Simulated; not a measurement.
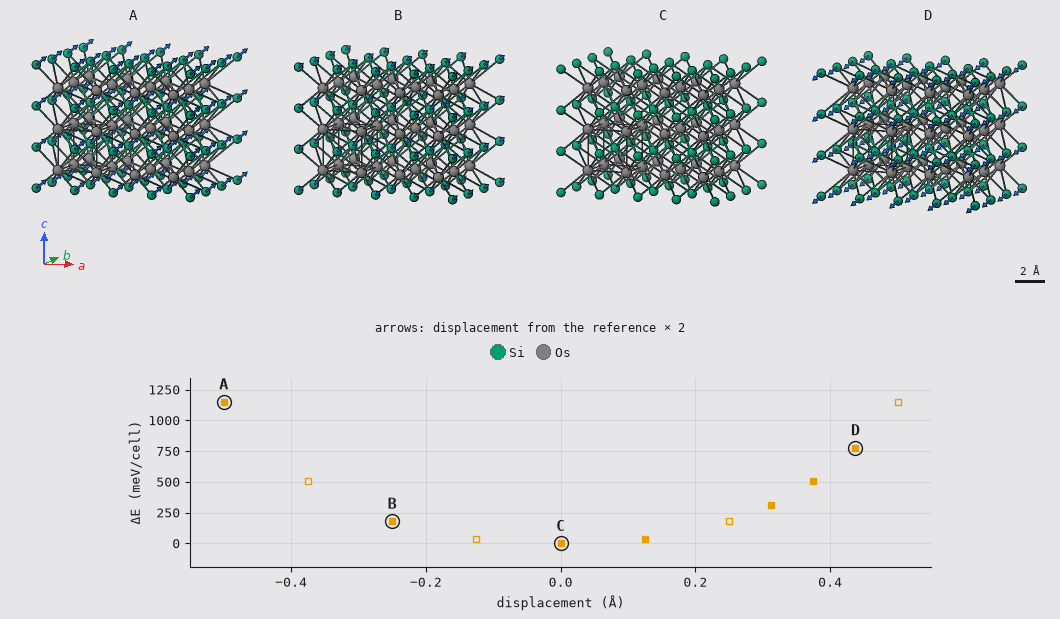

Solid SiOs (Pm-3m): the whole Si sublattice is shifted rigidly, towards the nearest copy of atom 2 (Os) at 2.544 Å, all else fixed. The lettered frames are marked on the plot. Hollow markers are points alike by symmetry, not computed again. The picture is a ball-and-stick view of the cell of the calculation, repeated 3 × 2 × 2 with one cell outlined, seen slightly off an axis. Blue arrows: displacements from the reference.

The calculation used an electronic-structure code, DFT LDA, scalar-relativistic, plane waves, PAW. Set-up: plane-wave cutoff 420 eV; k-point mesh 16 × 16 × 16; occupations gaussian; smearing width 0.15 eV; no spin polarisation. Energies (free energies at the smearing named) are counted from the cell as listed in its source, which wasn't relaxed.

What does the scan show?

The lowest computed point lies at the displacement 0.00 Å (0 meV/cell). The end points stand at 1151 meV/cell (−0.50 Å) and 1151 meV/cell (0.50 Å). The well is symmetric. At the highest point the shortest interatomic distance is 2.04 Å, against 2.54 Å in the reference. The distortion takes the space group from Pm-3m to R3m.

The computed points:

```
displacement (Å)  ΔE (meV/cell)
         −0.5000           1151
         −0.3750            507
         −0.2500            181
         −0.1250             38
          0.0000              0
          0.1250             38
          0.2500            181
          0.3125            314
          0.3750            507
          0.4375            778
          0.5000           1151
```

Points that are alike by symmetry were computed once.

Cost: 7 of the runs behind this (LDA single point; inputs of 2 atoms) took 3.3 to 15 s of wall time each (median 14 s), on one thread (processor not recorded). Launch command: `dft run input.yaml --threads 1 --pin off --max-ram 1228MiB --backend cpu --events-out ev --progress --plain --runs-dir out`. The program was a development build.
